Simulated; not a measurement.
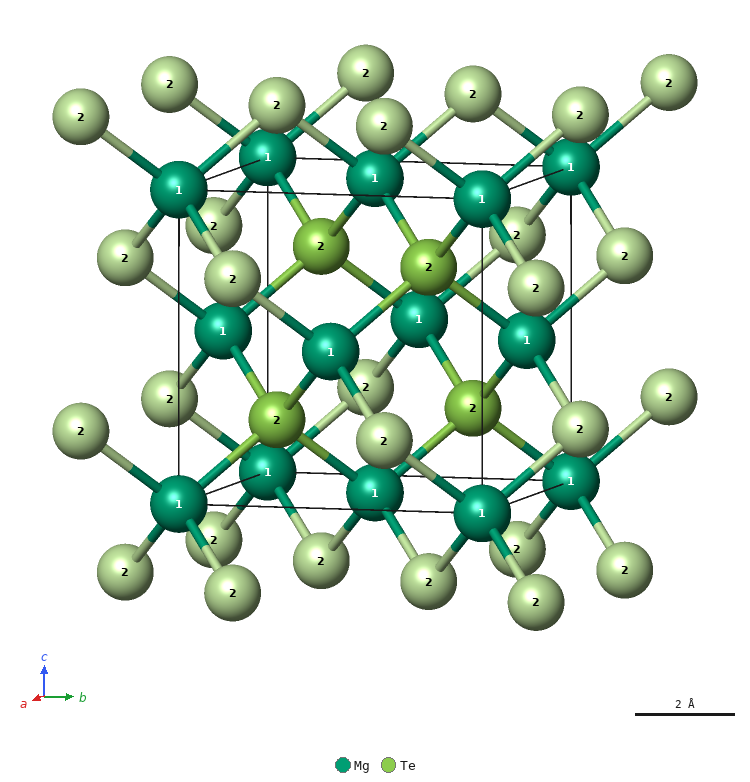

Figure 1. The input geometry (ball-and-stick view of the cell 4 times as large as that of the calculation, set on its symmetry axes, seen slightly off an axis; neighbours outside the cell are drawn fainter; atoms are numbered from 1 in the order of the input).

# Phonon calculation, with input and output: MgTe (part 1 of 2)

System: MgTe (F-43m, 2 atoms in the cell).
Method: DFT, PBEsol, plane waves, PAW, no spin polarisation.

The structure derives from a Materials Project entry. Some settings of this run were made unusual or wrong on purpose. Figures and captions count atoms from 1; the log counts them from 0 in places.

Input file
```yaml
crystal:
  lattice:
    - [0.0, 3.21941240961, 3.21941240961]
    - [3.21941240961, 0.0, 3.21941240961]
    - [3.21941240961, 3.21941240961, 0.0]
  atoms:
    - { symbol: Mg, position: [0.0, 0.0, 0.0] }
    - { symbol: Te, position: [0.25, 0.25, 0.25] }
kpoints:
  mp_grid: { grid: [6, 6, 6] }
scf:
  occupations: { method: fixed }
  convergence: { dr2_threshold: 1.0e-16 }
  max_iter: 75
hamiltonian:
  xc: pbesol
  pseudopotentials: { kind: paw }
phonons:
  qmesh: [2, 2, 2]
  qpath:
    path:
      - [0.0, 0.0, 0.0]
      - [-0.5, -0.5, 0.0]
      - [-0.375, -0.375, 0.25]
      - [-0.375, 0.0, 0.375]
      - [0.0, 0.0, 0.0]
      - [0.0, 0.0, 0.5]
      - [-0.5, -0.25, 0.25]
      - [-0.5, -0.5, 0.0]
    npoints: 6
  temperatures: { t_min: 0, t_max: 1000, t_step: 100 }
  amplitude: 0.03
```

Launch command:
```bash
dft run input.yaml --threads 2 --pin off --max-ram 5120MiB --backend cpu --events-out ev --progress --plain --runs-dir out
```

Log
```
Warning: phonons: the dynamical matrix that this run interpolates holds no multipole term above the dipole-dipole one, and a site of this crystal is no centre of inversion, so its interpolated transverse optical and acoustic branches and sound speeds can stay off near Gamma, and the density of states and the thermodynamics with them. What a run solves at a wave vector of phonons.qpoints, Gamma apart, where the deck admits one, is free of this, and under fd what a larger phonons.supercell samples
Engine: dft, aarch64-unknown-linux-gnu
Pseudopotentials: kind: paw
Pseudopotential: Mg, paw, valence charge 10, recommended cutoff 420 eV (normal), Mg.paw
Pseudopotential: Te, paw, valence charge 16, recommended cutoff 420 eV (normal), Te.paw
Functional definition: PBEsol
  exchange = pbesol_x
  correlation = pbesol_c
Crystal: 4 atoms, lattice volume = 133.472 Å³
Basis set: ecut = 420 eV, 2589 PW (Γ), FFT grids on a1, a2, −a1+a2+a3, exchange–correlation on 64×64×90 points (8 copies of the dense FFT grid, shifted against one another)
Bands: 32, of which v1, the nominal top of the filled ones, is band 26 counted from 1 (25 counted from 0)
Symmetry: 16 space group operations
k-points: 20 of 108 (time reversal used)
Non-local potential: Mg, projectors of the file, l = 0: 3, l = 1: 2, l = 2: 1
Non-local potential: Te, projectors of the file, l = 0: 2, l = 1: 2, l = 2: 2, l = 3: 2
PAW form: soft (Blöchl's): semilocal exchange-correlation on the pseudo side does not see the compensation charge
PAW frozen core: Mg, regenerated for the run's functional, and the local potential with it (the file was generated under x = pbe(κ = 0.804, μ = 0.2195149727645171), c = pbe(β = 0.06672455060314922))
PAW frozen core: Te, regenerated for the run's functional, and the local potential with it (the file was generated under x = pbe(κ = 0.804, μ = 0.2195149727645171), c = pbe(β = 0.06672455060314922))
PAW one-centre angular grid: Mg, 110 points (default); XC on 64 Gauss nodes
PAW one-centre angular grid: Te, 590 points (default); XC on 64 Gauss nodes
Initial density: handed on by an earlier stage of this run
Initial wavefunctions: those handed on with the density
Functional: x = pbesol(κ = 0.804, μ = 0.12345679012345678), c = pbesol(β = 0.046)
SCF iter   1: F=—  HF=-17630.424111 eV  |F-HF|=—  |Δ(HF+E_count)|=         —  Δρ=1.92e-10  dr2=1.80e-17  ethr=1.00e-12  ⟨swp⟩=3.0  Hψ=1882  notcnv=0
preconditioner: auto → Resta (q_TF=auto, 2.332 Å⁻¹)  ε∞=3.2  [insulator: Δε(μ)=2.347 eV  Ē_g=8.579 eV  n_scr=28 (ndim 8)  ℏωp=12.9 eV  f_vac=0.098  ε∞_Penn≈3.2]
SCF iter   2: F=-17630.424111 eV  HF=-17630.424111 eV  |F-HF|=3.64e-12  |Δ(HF+E_count)|=    0.00e0  Δρ=1.15e-10  dr2=6.04e-18  ethr=1.00e-12  ⟨swp⟩=2.0  Hψ=1240  notcnv=0
SCF 1 converged in 2 iterations: F = -17630.424111 eV  dr2 = 6.04e-18
  greatest PAW one-centre occupation: 1.000 electrons in one spin orbital (limit 2), on the Mg atom at site 2 (counted from 0), in its partial waves of l = 0
Crystal: 2 atoms, lattice volume = 66.736 Å³
Basis set: ecut = 420 eV, 1291 PW (Γ), exchange–correlation on 64×64×64 points (8 copies of the dense FFT grid, shifted against one another)
Bands: 17, of which v1, the nominal top of the filled ones, is band 13 counted from 1 (12 counted from 0)
Symmetry: 24 space group operations
k-points: 46 of 216 (irreducible under 4 space group operations, time reversal used)
Initial density: read from a saved state, or passed on in memory by an earlier SCF of this step, an earlier step, the calling program or the single point that the run made first
Initial wavefunctions: pseudopotential atomic-orbital guess
iter 1 solved again at ethr=1.62e-7 eV; its pass at ethr=3.10e-3 eV (dr2=4.22e-5 eV) is discarded
SCF iter   1: F=—  HF=-8815.212056 eV  |F-HF|=—  |Δ(HF+E_count)|=         —  Δρ=6.63e-7  dr2=3.58e-10  ethr=1.62e-7  ⟨swp⟩=3.0  Hψ=5718  notcnv=0  defer=84
eigensolver tolerance schedule: the retry pair's looser diagonalisation over-reported the residual by 117981.27 of it (diagonalisation noise at an unbounded share of the residual, at the tolerance the schedule requests for it); recorded, not acted on — ethr = c·dr2/N_el stays at c = 1.0e-1
preconditioner: auto → none  [insulator: Δε(μ)=2.347 eV  Ē_g=9.145 eV  n_scr=14 (ndim 8)  ℏωp=12.9 eV  f_vac=0.096  ε∞_Penn≈3.0]
SCF iter   2: F=—  HF=-8815.212055 eV  |F-HF|=—  |Δ(HF+E_count)|=   3.74e-7  Δρ=5.78e-7  dr2=3.73e-10  ethr=1.38e-12  ⟨swp⟩=4.4  Hψ=2236  notcnv=0  defer=70
SCF iter   3: F=—  HF=-8815.212055 eV  |F-HF|=—  |Δ(HF+E_count)|=  1.42e-10  Δρ=2.98e-7  dr2=8.27e-11  ethr=1.38e-12  ⟨swp⟩=2.5  Hψ=1057  notcnv=0  defer=70
SCF iter   4: F=—  HF=-8815.212055 eV  |F-HF|=—  |Δ(HF+E_count)|=  2.91e-11  Δρ=1.76e-7  dr2=2.52e-11  ethr=3.18e-13 (applied; sched 1.00e-12)  ⟨swp⟩=2.0  Hψ=1101  notcnv=0  defer=70
SCF iter   5: F=—  HF=-8815.212055 eV  |F-HF|=—  |Δ(HF+E_count)|=  7.28e-12  Δρ=1.29e-7  dr2=1.36e-11  ethr=9.69e-14 (applied; sched 1.00e-12)  ⟨swp⟩=1.0  Hψ=782  notcnv=0  defer=70
SCF iter   6: F=—  HF=-8815.212055 eV  |F-HF|=—  |Δ(HF+E_count)|=    0.00e0  Δρ=1.04e-7  dr2=8.79e-12  ethr=5.23e-14 (applied; sched 1.00e-12)  ⟨swp⟩=1.0  Hψ=782  notcnv=0  defer=70
SCF iter   7: F=—  HF=-8815.212055 eV  |F-HF|=—  |Δ(HF+E_count)|=  3.64e-12  Δρ=5.34e-8  dr2=2.32e-12  ethr=3.38e-14 (applied; sched 1.00e-12)  ⟨swp⟩=2.2  Hψ=1203  notcnv=0  defer=70
SCF iter   8: F=—  HF=-8815.212055 eV  |F-HF|=—  |Δ(HF+E_count)|=    0.00e0  Δρ=3.62e-8  dr2=1.04e-12  ethr=8.93e-15 (applied; sched 1.00e-12)  ⟨swp⟩=1.0  Hψ=782  notcnv=0  defer=70
SCF iter   9: F=—  HF=-8815.212055 eV  |F-HF|=—  |Δ(HF+E_count)|=    0.00e0  Δρ=1.69e-8  dr2=2.31e-13  ethr=4.01e-15 (applied; sched 1.00e-12)  ⟨swp⟩=2.3  Hψ=1345  notcnv=0  defer=70
SCF iter  10: F=-8815.212055 eV  HF=-8815.212055 eV  |F-HF|=0.00e0  |Δ(HF+E_count)|=    0.00e0  Δρ=2.32e-10  dr2=1.39e-17  ethr=1.00e-12  ⟨swp⟩=6.8  Hψ=4152  notcnv=0
SCF 2 converged in 10 iterations: F = -8815.212055 eV  dr2 = 1.39e-17
  greatest PAW one-centre occupation: 1.000 electrons in one spin orbital (limit 2), on the Mg atom at site 0 (counted from 0), in its partial waves of l = 0
NSCF: frozen V_eff on 2 k-points
DFPT response loops at Γ: preconditioner auto → none (the input reference at scf.mixing.eps_inf says where Resta's filter doesn't serve); β = 0.50; Broyden in place of MSR1
── the response to a field inside a basis, on 6×6×6 k-points: an SCF that follows is theirs, and a resumed run solves both again ──
Bands: 14, of which v1, the nominal top of the filled ones, is band 13 counted from 1 (12 counted from 0)
k-points: 28 of 216 (irreducible under 6 space group operations, time reversal used)
Initial wavefunctions: pseudopotential atomic-orbital guess (no wavefunctions were taken with the density)
Eigensolver: Dense (28 Hₖ)
SCF iter   1: F=—  HF=-8815.212046 eV  |F-HF|=—  |Δ(HF+E_count)|=         —  Δρ=9.45e-5  dr2=5.20e-6  ethr=1.00e-1
preconditioner: auto → none  [insulator: Δε(μ)=2.749 eV  Ē_g=7.383 eV  n_scr=14 (ndim 8)  ℏωp=12.9 eV  f_vac=0.096  ε∞_Penn≈4.0]
SCF iter   2: F=—  HF=-8815.212045 eV  |F-HF|=—  |Δ(HF+E_count)|=   2.77e-7  Δρ=4.35e-5  dr2=4.81e-7  ethr=2.00e-8
SCF iter   3: F=—  HF=-8815.212046 eV  |F-HF|=—  |Δ(HF+E_count)|=   3.91e-7  Δρ=1.67e-5  dr2=7.59e-8  ethr=1.85e-9
SCF iter   4: F=—  HF=-8815.212046 eV  |F-HF|=—  |Δ(HF+E_count)|=   8.25e-8  Δρ=5.12e-7  dr2=1.43e-10  ethr=2.92e-10
SCF iter   5: F=—  HF=-8815.212046 eV  |F-HF|=—  |Δ(HF+E_count)|=  4.22e-10  Δρ=1.27e-7  dr2=9.49e-12  ethr=1.00e-12
SCF iter   6: F=—  HF=-8815.212046 eV  |F-HF|=—  |Δ(HF+E_count)|=  2.91e-11  Δρ=1.12e-8  dr2=5.23e-14  ethr=1.00e-12
SCF iter   7: F=—  HF=-8815.212046 eV  |F-HF|=—  |Δ(HF+E_count)|=  1.82e-12  Δρ=1.50e-9  dr2=8.64e-16  ethr=1.00e-12
SCF iter   8: F=-8815.212046 eV  HF=-8815.212046 eV  |F-HF|=3.64e-12  |Δ(HF+E_count)|=  3.64e-12  Δρ=1.51e-10  dr2=6.30e-18  ethr=1.00e-12
SCF 1 converged in 8 iterations: F = -8815.212046 eV  dr2 = 6.30e-18
DFPT response loops at Γ: mixed as the last ones told, above
Symmetry: 1 space group operations
k-points: 56 of 108 (time reversal used)
iter 1 solved again at ethr=1.42e-6 eV; its pass at ethr=3.10e-3 eV (dr2=7.40e-4 eV) is discarded
SCF iter   1: F=—  HF=-17630.422285 eV  |F-HF|=—  |Δ(HF+E_count)|=         —  Δρ=1.09e-3  dr2=1.00e-3  ethr=1.42e-6  ⟨swp⟩=3.0  Hψ=8882  notcnv=0  defer=221
preconditioner: auto → Resta (q_TF=auto, 2.332 Å⁻¹)  ε∞=3.2  [insulator: Δε(μ)=2.326 eV  Ē_g=8.580 eV  n_scr=28 (ndim 8)  ℏωp=12.9 eV  f_vac=0.099  ε∞_Penn≈3.2]
SCF iter   2: F=—  HF=-17630.422101 eV  |F-HF|=—  |Δ(HF+E_count)|=   1.84e-4  Δρ=5.60e-4  dr2=2.55e-4  ethr=1.42e-6  ⟨swp⟩=2.0  Hψ=2951  notcnv=0  defer=188
SCF iter   3: F=—  HF=-17630.422087 eV  |F-HF|=—  |Δ(HF+E_count)|=   1.41e-5  Δρ=5.42e-5  dr2=5.19e-6  ethr=4.90e-7  ⟨swp⟩=2.0  Hψ=3203  notcnv=0  defer=163
SCF iter   4: F=—  HF=-17630.422055 eV  |F-HF|=—  |Δ(HF+E_count)|=   3.20e-5  Δρ=1.85e-5  dr2=9.29e-7  ethr=9.98e-9  ⟨swp⟩=3.0  Hψ=3154  notcnv=0  defer=99
SCF iter   5: F=—  HF=-17630.422054 eV  |F-HF|=—  |Δ(HF+E_count)|=   1.28e-6  Δρ=3.84e-6  dr2=3.38e-8  ethr=1.79e-9  ⟨swp⟩=3.0  Hψ=3021  notcnv=0  defer=99
SCF iter   6: F=—  HF=-17630.422054 eV  |F-HF|=—  |Δ(HF+E_count)|=   2.98e-8  Δρ=8.36e-7  dr2=1.60e-9  ethr=6.49e-11  ⟨swp⟩=2.8  Hψ=2971  notcnv=0  defer=99
SCF iter   7: F=—  HF=-17630.422054 eV  |F-HF|=—  |Δ(HF+E_count)|=   1.66e-9  Δρ=3.84e-7  dr2=3.04e-10  ethr=3.08e-12  ⟨swp⟩=2.0  Hψ=2762  notcnv=0  defer=99
SCF iter   8: F=—  HF=-17630.422054 eV  |F-HF|=—  |Δ(HF+E_count)|=  2.33e-10  Δρ=1.04e-7  dr2=2.41e-11  ethr=5.85e-13 (applied; sched 1.00e-12)  ⟨swp⟩=2.0  Hψ=2977  notcnv=0  defer=99
SCF iter   9: F=—  HF=-17630.422054 eV  |F-HF|=—  |Δ(HF+E_count)|=  3.27e-11  Δρ=1.77e-8  dr2=6.64e-13  ethr=4.64e-14 (applied; sched 1.00e-12)  ⟨swp⟩=2.0  Hψ=2701  notcnv=0  defer=99
SCF iter  10: F=—  HF=-17630.422054 eV  |F-HF|=—  |Δ(HF+E_count)|=  3.64e-12  Δρ=6.84e-9  dr2=6.10e-14  ethr=1.28e-15 (applied; sched 1.00e-12)  ⟨swp⟩=2.0  Hψ=3149  notcnv=0  defer=99
SCF iter  11: F=—  HF=-17630.422054 eV  |F-HF|=—  |Δ(HF+E_count)|=    0.00e0  Δρ=2.07e-9  dr2=5.50e-15  ethr=1.17e-16 (applied; sched 1.00e-12)  ⟨swp⟩=2.0  Hψ=3149  notcnv=0  defer=99
SCF iter  12: F=—  HF=-17630.422054 eV  |F-HF|=—  |Δ(HF+E_count)|=  3.64e-12  Δρ=3.67e-10  dr2=2.22e-16  ethr=1.06e-17 (applied; sched 1.00e-12)  ⟨swp⟩=2.0  Hψ=3149  notcnv=0  defer=99
SCF iter  13: F=-17630.422054 eV  HF=-17630.422054 eV  |F-HF|=0.00e0  |Δ(HF+E_count)|=    0.00e0  Δρ=1.42e-10  dr2=2.73e-17  ethr=1.00e-12  ⟨swp⟩=3.0  Hψ=4032  notcnv=0
SCF 2 converged in 13 iterations: F = -17630.422054 eV  dr2 = 2.73e-17
Symmetry: 2 space group operations
k-points: 40 of 108 (time reversal used)
iter 1 solved again at ethr=1.35e-6 eV; its pass at ethr=3.10e-3 eV (dr2=7.03e-4 eV) is discarded
SCF iter   1: F=—  HF=-17630.422141 eV  |F-HF|=—  |Δ(HF+E_count)|=         —  Δρ=7.94e-4  dr2=6.82e-4  ethr=1.35e-6  ⟨swp⟩=3.0  Hψ=6254  notcnv=0  defer=160
preconditioner: auto → Resta (q_TF=auto, 2.332 Å⁻¹)  ε∞=3.2  [insulator: Δε(μ)=2.326 eV  Ē_g=8.579 eV  n_scr=28 (ndim 8)  ℏωp=12.9 eV  f_vac=0.099  ε∞_Penn≈3.2]
SCF iter   2: F=—  HF=-17630.422027 eV  |F-HF|=—  |Δ(HF+E_count)|=   1.14e-4  Δρ=4.36e-4  dr2=2.21e-4  ethr=1.31e-6  ⟨swp⟩=1.0  Hψ=1209  notcnv=0  defer=143
SCF iter   3: F=—  HF=-17630.421991 eV  |F-HF|=—  |Δ(HF+E_count)|=   3.65e-5  Δρ=3.94e-5  dr2=2.60e-6  ethr=4.25e-7  ⟨swp⟩=2.1  Hψ=1515  notcnv=0  defer=105
SCF iter   4: F=—  HF=-17630.421953 eV  |F-HF|=—  |Δ(HF+E_count)|=   3.74e-5  Δρ=1.69e-5  dr2=3.10e-7  ethr=4.99e-9  ⟨swp⟩=2.0  Hψ=2115  notcnv=0  defer=71
SCF iter   5: F=—  HF=-17630.421954 eV  |F-HF|=—  |Δ(HF+E_count)|=   1.46e-7  Δρ=4.08e-6  dr2=2.54e-8  ethr=5.97e-10  ⟨swp⟩=2.0  Hψ=1929  notcnv=0  defer=71
SCF iter   6: F=—  HF=-17630.421954 eV  |F-HF|=—  |Δ(HF+E_count)|=   6.41e-9  Δρ=1.14e-6  dr2=1.88e-9  ethr=4.89e-11  ⟨swp⟩=2.0  Hψ=1929  notcnv=0  defer=71
SCF iter   7: F=—  HF=-17630.421954 eV  |F-HF|=—  |Δ(HF+E_count)|=   1.59e-9  Δρ=3.89e-7  dr2=2.20e-10  ethr=3.61e-12  ⟨swp⟩=2.0  Hψ=2071  notcnv=0  defer=71
SCF iter   8: F=—  HF=-17630.421954 eV  |F-HF|=—  |Δ(HF+E_count)|=  6.55e-11  Δρ=6.48e-8  dr2=5.50e-12  ethr=4.23e-13 (applied; sched 1.00e-12)  ⟨swp⟩=2.0  Hψ=2168  notcnv=0  defer=71
SCF iter   9: F=—  HF=-17630.421954 eV  |F-HF|=—  |Δ(HF+E_count)|=  1.46e-11  Δρ=2.01e-8  dr2=4.87e-13  ethr=1.06e-14 (applied; sched 1.00e-12)  ⟨swp⟩=2.0  Hψ=2013  notcnv=0  defer=71
SCF iter  10: F=—  HF=-17630.421954 eV  |F-HF|=—  |Δ(HF+E_count)|=    0.00e0  Δρ=5.61e-9  dr2=5.42e-14  ethr=9.37e-16 (applied; sched 1.00e-12)  ⟨swp⟩=2.0  Hψ=2209  notcnv=0  defer=71
SCF iter  11: F=—  HF=-17630.421954 eV  |F-HF|=—  |Δ(HF+E_count)|=  7.28e-12  Δρ=1.63e-9  dr2=6.06e-15  ethr=1.04e-16 (applied; sched 1.00e-12)  ⟨swp⟩=2.0  Hψ=1928  notcnv=0  defer=71
SCF iter  12: F=—  HF=-17630.421954 eV  |F-HF|=—  |Δ(HF+E_count)|=  7.28e-12  Δρ=5.09e-10  dr2=3.80e-16  ethr=1.17e-17 (applied; sched 1.00e-12)  ⟨swp⟩=2.0  Hψ=1929  notcnv=0  defer=71
SCF iter  13: F=-17630.421954 eV  HF=-17630.421954 eV  |F-HF|=0.00e0  |Δ(HF+E_count)|=    0.00e0  Δρ=1.36e-10  dr2=2.09e-17  ethr=1.00e-12  ⟨swp⟩=3.0  Hψ=3121  notcnv=0
SCF 3 converged in 13 iterations: F = -17630.421954 eV  dr2 = 2.09e-17
iter 1 solved again at ethr=3.22e-8 eV; its pass at ethr=3.10e-3 eV (dr2=1.67e-5 eV) is discarded
```

Of two timed runs behind this, the shorter took 68 s of wall time and the longer 88 s, on 2 threads of Arm Neoverse V2. Of these: PBEsol phonon run, 68 s. The hosts were shared with other jobs. The program was a development build.
